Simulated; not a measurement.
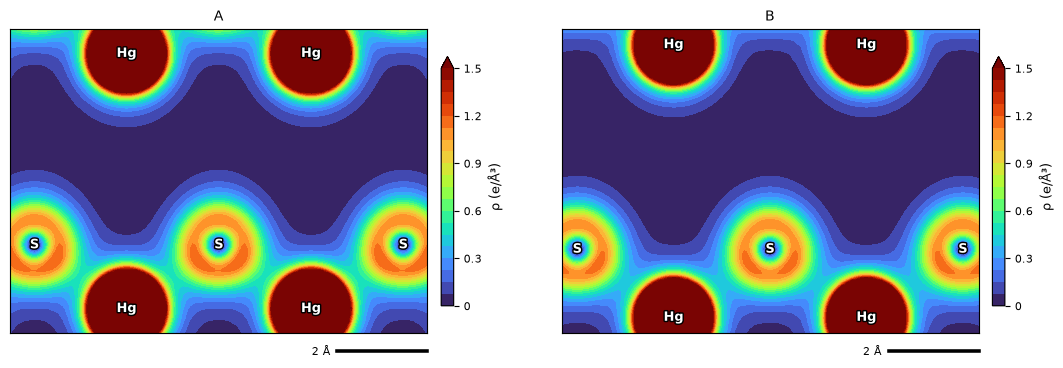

HgS. The valence pseudo-density of two cells that differ in size and shape, on the (101̄) plane of each (indices in the axes of the calculation cell), at one length scale and on one colour scale: B has 28.0 Å³ an atom and A 23.9.

Theory: DFT, PBE, plane waves, PAW.

The density is the valence pseudo-density of a PAW calculation; it isn't the true density close to the nuclei.

The larger cell:

```cif
data_structure
_symmetry_space_group_name_H-M 'P 1'
_symmetry_Int_Tables_number 1
_cell_length_a 4.2924
_cell_length_b 4.2924
_cell_length_c 4.2924
_cell_angle_alpha 60.000
_cell_angle_beta 60.000
_cell_angle_gamma 60.000
_cell_volume 55.92
loop_
_atom_site_label
_atom_site_type_symbol
_atom_site_fract_x
_atom_site_fract_y
_atom_site_fract_z
_atom_site_occupancy
Hg1 Hg 0.00000 0.00000 0.00000 1
S1 S 0.25000 0.25000 0.25000 1
```

The smaller cell: a = 4.106 Å, b = 4.106 Å, c = 4.016 Å, α = 60.72°, β = 60.72°, γ = 58.56°.

> What does the compression do to the bonding and the properties?

From the larger cell to the smaller, Hg–S goes from 2.63 to 2.50 Å, and the density at its midpoint from 0.4 to 0.5 e/Å³; the pressure goes from −1.8 to 8 GPa.

Of two timed runs behind this (PBE single point; inputs of 2 atoms), the shorter took 0.94 s of wall time and the longer 1.6 s, on 4 threads of Arm Neoverse V2. Launch command: `dft run input.yaml --threads 4 --pin off --max-ram 5529MiB --backend cpu --events-out ev --progress --plain --runs-dir out`. The hosts were shared, and the program was a development build.
